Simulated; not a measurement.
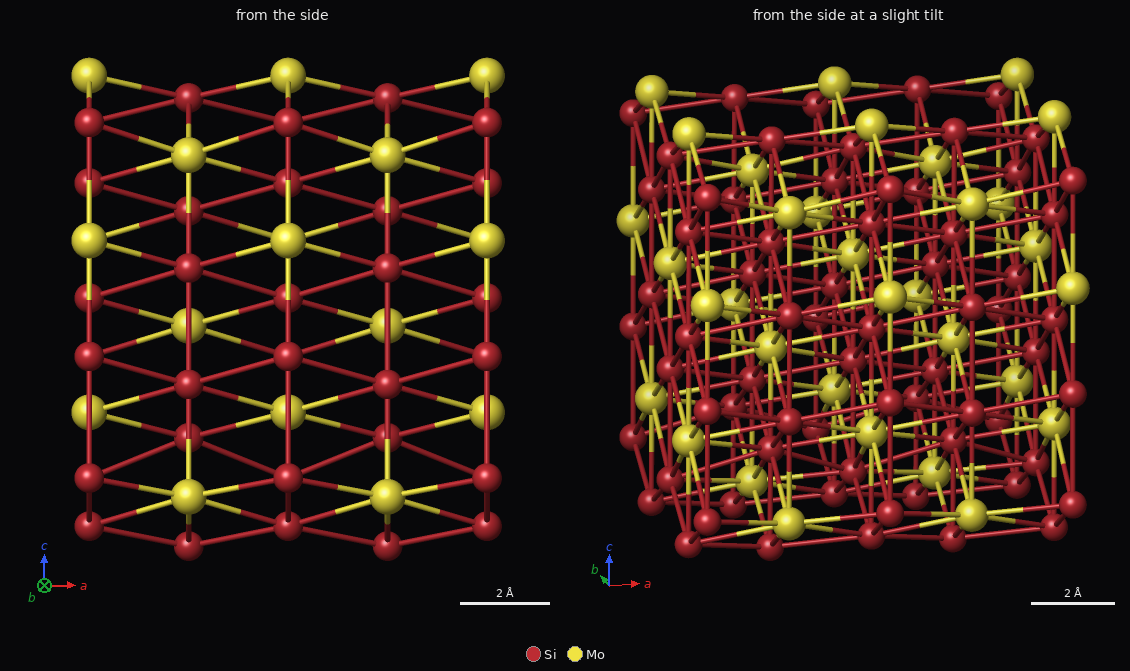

A ball-and-stick picture of a periodic slab, seen from the side and from the side at a slight tilt. The surface normal points up in side views; the vacuum is left out. 2×2 cells are drawn in the plane, with atoms at the edges repeated.

The cell holds 12 Si, 6 Mo. The slab was cut from bulk Si2Mo (I4/mmm).

> How far does the slab extend along the normal?

About 11 Å from the lowest to the highest atom.

> Index the surface.

(1 1 2).

Setup: DFT PBEsol, scalar-relativistic, plane waves, PAW; 420 eV cutoff, 8×8×1 k-mesh, Gaussian smearing of 0.1 eV, no spin polarisation.

> Predict the work functions of both surfaces.

3.51 eV at the top and 4.46 eV at the bottom.

The model was built from a structure based on an entry of the Crystallography Open Database, from which, or from its relaxed cell, a slab was cut. The atoms were relaxed in a fixed cell with the program, DFT PBEsol, scalar-relativistic, plane waves, PAW.

Timing: the PBEsol relaxation behind this (18 atoms in its input) needed 3.9 min (wall time) on 2 threads of Intel Xeon 6975P-C (Granite Rapids), with a peak memory of 1.3 GiB. The host was shared, so the time is rough. The program was a development build.
